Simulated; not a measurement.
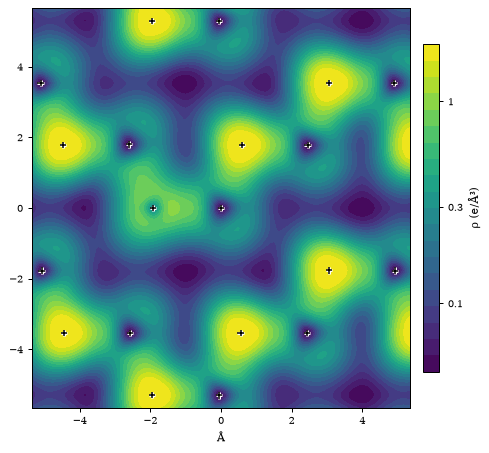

The valence pseudo-density on a plane through atoms (crosses mark nuclei in the plane).

All numbers below come from DFT LDA, scalar-relativistic, plane waves, PAW.

Candidates:
A. TaN, a = 4.35 Å, b = 4.35 Å, c = 4.35 Å, α = 90.00°, β = 90.00°, γ = 90.00°. Space group Fm-3m.
B. Si16BC15 (cell with a defect), a = 6.12 Å, b = 6.12 Å, c = 10.01 Å, α = 90.00°, β = 90.00°, γ = 120.00°. The program warned that a starting moment wasn't kept; spin-polarised, but the moments vanished.
C. AlP, a = 5.43 Å, b = 5.43 Å, c = 5.43 Å, α = 90.00°, β = 90.00°, γ = 90.00°. Space group F-43m.

### Which system is this?

Candidate B: Si16BC15 on the (110) plane of the calculation cell, which holds Si, B and C. Si–C (1.85 Å): ρ is about 0.93 e/Å³ halfway. Si–B (1.92 Å): the density is about 0.83 e/Å³ at the midpoint.

Timing: 3 timed runs behind this (inputs of 2 to 32 atoms) took 7.2 s to 1.9 min of wall time each, on 1 to 4 threads of various Arm Neoverse and Intel Xeon processors. The hosts were shared with other jobs. The program was a development build.
